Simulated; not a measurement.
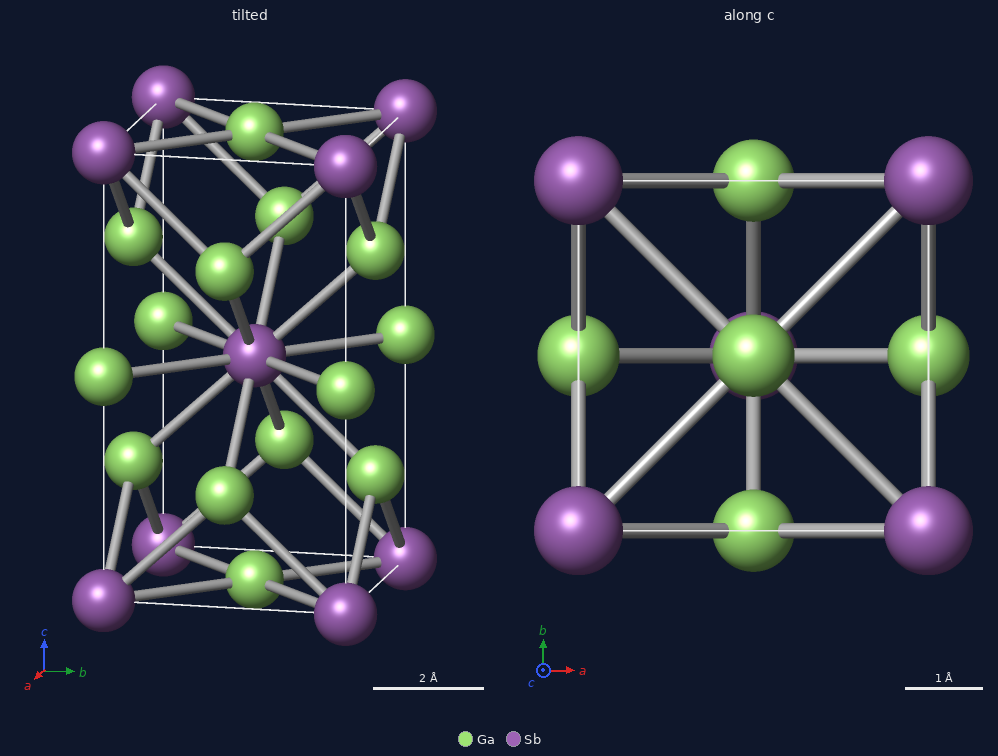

The figure gives a ball-and-stick picture of the atoms, viewed slightly off an axis and along the c axis. The wireframe shows the conventional unit cell.

Ga$_{3}$Sb, space group I4/mmm (No. 139), a = 4.57 Å, b = 4.57 Å, c = 8.44 Å, α = 90.00°, β = 90.00°, γ = 90.00°.

Method: DFT PBE, scalar-relativistic, plane waves, PAW; a kinetic-energy cutoff of 420 eV, k-points about 0.19 Å⁻¹ apart, Gaussian smearing of 0.15 eV, no spin polarisation.

### What is the band gap, if any?

No gap: in this calculation bands cross the Fermi level.

### What is the pressure at this volume?

The computed pressure is 0.0 GPa, close to zero.

The model was built from a structure listed in the Materials Project. Earlier steps of the study, as a rule a relaxation of our own, may have changed the cell and positions, so they can lie some per cent off the listed ones. It went into a calculation with the program.

Time and hardware: the PBE single point behind this (4 atoms in its input) took 4.2 s (wall time) on 2 threads of Intel Xeon 6975P-C (Granite Rapids), with a peak memory of 0.57 GiB. The host was shared, and the program was a development build.
